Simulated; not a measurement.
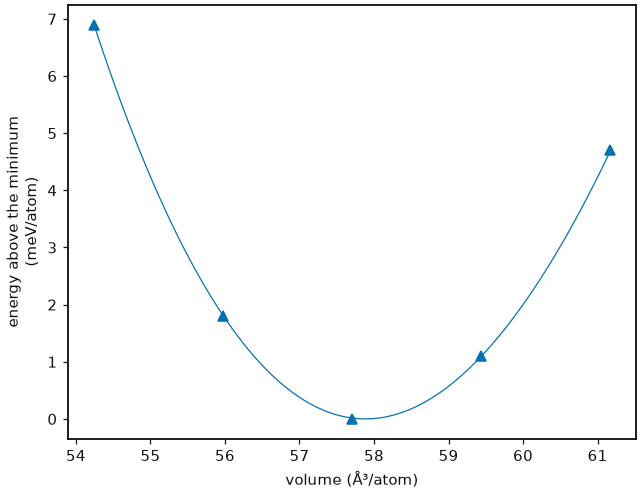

The plot gives the computed energy above the minimum against volume.

How it was computed, with an electronic-structure code: third-order Birch-Murnaghan fit to density functional energies at scaled volumes of the given relaxed cell, shape and atoms relaxed at each volume (as far as symmetry leaves them free); energies count from the fitted minimum; plane waves with PAW datasets, Γ-centred k mesh. Level: PBEsol, no spin polarisation.

> For which of these solids was it computed?
A. Ba, Im-3m (No. 229)
B. YAlGe, Cmcm (No. 63)
C. YGe₂Rh₂, I4/mmm (No. 139)
D. TlCu₂S₂, I4/mmm (No. 139)

A, Ba: energy above the minimum from 0.0 meV/atom to 6.9 meV/atom, V0 57.88 Å³/atom, B0 8.75 GPa. The others give: YAlGe, energy above the minimum from 0.0 meV/atom to 98.2 meV/atom, V0 19.81 Å³/atom, B0 88.1 GPa; TlCu₂S₂, energy above the minimum from 0.0 meV/atom to 11.6 meV/atom, V0 18.29 Å³/atom, B0 49.9 GPa; YGe₂Rh₂, energy above the minimum from 0.0 meV/atom to 32.3 meV/atom, V0 17.07 Å³/atom, B0 149 GPa.

For TlCu₂S₂, limits of the calculation: no spin polarisation, a magnetic state may lie lower.

Cost: 23 of the runs behind this took 2.4 s to 3.1 min of wall time each (median 2.1 min), on 1 to 2 threads of various Arm Neoverse and Intel Xeon processors. The hosts were shared, and the program was a development build.
